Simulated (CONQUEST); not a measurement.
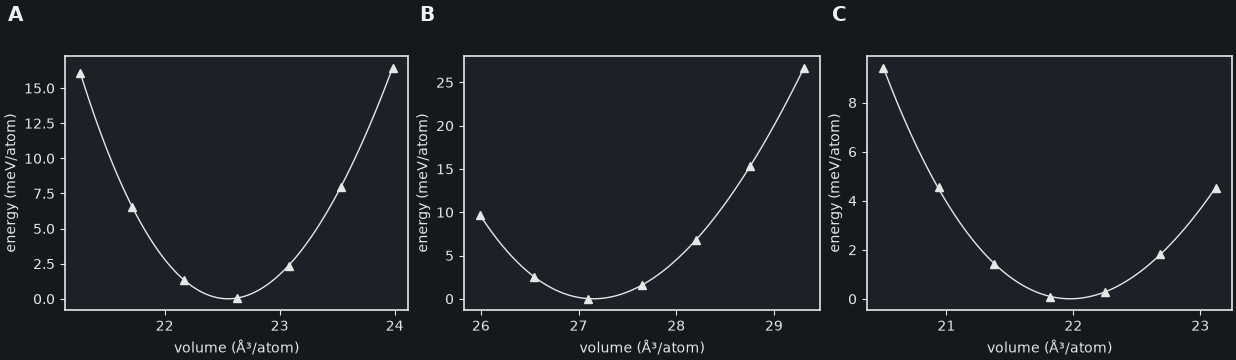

Each panel shows the energy against volume for one of these solids: NaCl, Fm-3m (No. 225); Sn, I4_1/amd (No. 141); SrAl₂Si₂, P-3m1 (No. 164).

How it was computed, with CONQUEST 1.3: DFT in numerical atomic orbitals with pseudopotentials, no spin polarisation; energies at scaled volumes of the given cell, shape and fractions fixed, counted from the fit's minimum, third-order Birch-Murnaghan fit. Level: PBEsol.

**Match the panels to the solids.**

A is SrAl₂Si₂ (energy from 0.04 meV/atom to 16.46 meV/atom, V0 22.55 Å³/atom, B0 64.1 GPa); B is Sn (energy from 0.01 meV/atom to 26.70 meV/atom, V0 27.15 Å³/atom, B0 57.6 GPa); C is NaCl (energy from 0.08 meV/atom to 9.42 meV/atom, V0 21.98 Å³/atom, B0 26.8 GPa).

For Sn, limits of the calculation: the atomic fractions, and in a volume scan the shape, are frozen while scaling, which makes layered, chain and framework solids too stiff.

For SrAl₂Si₂, limits of the calculation: the atomic fractions, and in a volume scan the shape, are frozen while scaling, which makes layered, chain and framework solids too stiff.

Timing: 3 timed runs behind this (PBEsol equation of state) needed 5.1 to 15 min of wall time each, on one thread of Intel Xeon Platinum 8259CL (Skylake/Cascade Lake) or Intel Xeon Platinum 8488C (Sapphire Rapids). The hosts were shared with other jobs.
